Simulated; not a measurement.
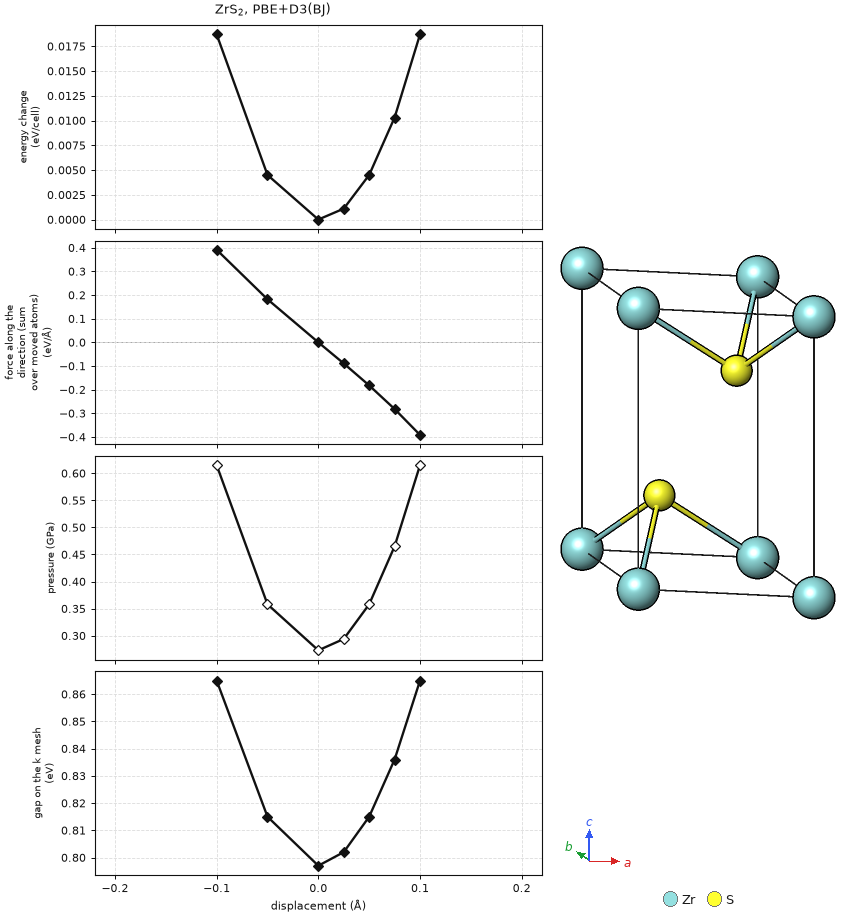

The figure shows the energy change, force along the direction (sum over moved atoms), pressure and gap on the k mesh against displacement for ZrS₂, space group P-3m1 (No. 164). The cell is drawn beside the plot.

The given structure:
```
CELL_PARAMETERS angstrom
3.63000 0.00000 0.00000
-1.81500 3.14367 0.00000
0.00000 0.00000 5.85000
ATOMIC_POSITIONS crystal
Zr 0.00000 0.00000 0.00000
S 0.33333 0.66667 0.24920
S 0.66667 0.33333 0.75080
```

How it was computed, with an electronic-structure code: all atoms of one element of a crystal moved along a line, all else fixed, by plane-wave density functional theory with PAW datasets, free energies less that of the undisturbed cell, pressure positive in compression; scalar-relativistic. Level: PBE with D3(BJ), no spin polarisation.

```
       setting                              value
   wave cutoff                             420 eV
        k mesh                            12×12×6
   occupations                           Gaussian
smearing width                            0.05 eV
       k shift             (0, 0, 0) (mesh steps)
         start                           as given
 moved element                                 Zr
     direction  (0, 1, 0) (Cartesian unit vector)
```

The points at displacement −0.15, −0.05, 0.1 and 0.2 follow from computed ones by symmetry.

The points at displacement −0.200 Å, −0.150 Å, 0.125 Å, 0.150 Å, 0.175 Å and 0.200 Å are left out of the plot. What values does the calculation give there?

| displacement (Å) | energy change (eV/cell) | force along the direction (sum over moved atoms) (eV/Å) | pressure (GPa) | gap on the k mesh (eV) |
| --- | --- | --- | --- | --- |
| −0.200 | 0.0848 | 0.98 | 1.653 | 1.044 |
| −0.150 | 0.0445 | 0.65 | 1.046 | 0.943 |
| 0.125 | 0.0299 | −0.51 | 0.809 | 0.901 |
| 0.150 | 0.0445 | −0.65 | 1.046 | 0.943 |
| 0.175 | 0.0626 | −0.80 | 1.327 | 0.991 |
| 0.200 | 0.0848 | −0.98 | 1.653 | 1.044 |

Caveats: reference crystal is not relaxed.

Cost: 9 of the runs behind this (PBE+D3(BJ) single point; inputs of 3 atoms) needed 10 to 45 s of wall time each (median 43 s), on one thread of AMD EPYC (Zen 3). Launch command: `dft run input.yaml --threads 1 --pin off --max-ram 2560MiB --backend cpu --events-out ev --progress --plain --runs-dir out`. The hosts were shared, and the program was a development build.
